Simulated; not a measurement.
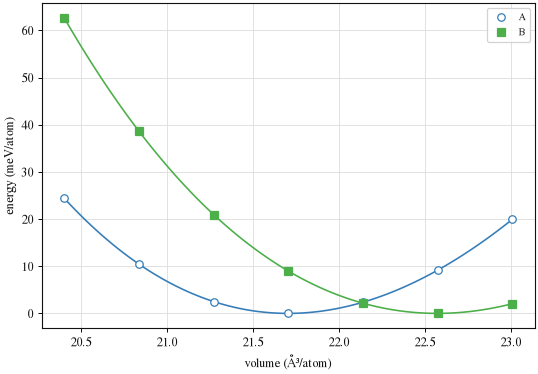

The figure compares two calculations of the energy against volume, each curve from its own zero. The first is for YSi, space group Cmcm (No. 63).

The cell holds 4 atoms.

Calculation: plane-wave DFT, no spin polarisation; energies at scaled volumes of the given cell, shape and fractions fixed, counted from the fit's minimum, third-order Birch-Murnaghan fit. Level: BLYP.

- k mesh: 7×7×7
- occupations: Fermi–Dirac
- smearing width: 0.05 eV
- potentials: built-in PAW
- wave cutoff: 420 eV
- density cutoff: 1680 eV

In the second, the level changes from BLYP to PBE. The second calculation uses k mesh 7×7×7.

Question: Which of A and B is the second calculation, and what did the change do?

Answer: A. The equilibrium volume falls from 22.57 to 21.71 Å³/atom (−3.8 %) and the bulk modulus rises from 80.8 to 90.1 GPa (+12 %).

For BLYP, limits of the calculation: the functional was run on potentials made for another functional; shape and atomic fractions are frozen while scaling, which makes layered, chain and framework solids too stiff.

For PBE, limits of the calculation: shape and atomic fractions are frozen while scaling, which makes layered, chain and framework solids too stiff.

V0 and the bulk modulus come from third-order Birch–Murnaghan fits.

Wall times with 4 atoms in the input: PBE single point (7 runs), 6.6 to 9.7 s each; BLYP single point (7 runs), 6.3 to 8.4 s each; BLYP equation of state, 53 s; PBE equation of state, 55 s. They ran on 2 threads of Intel Xeon at 2.5 GHz (Skylake/Cascade Lake). This isn't a like-for-like benchmark. The hosts were shared, and the program was a development build.
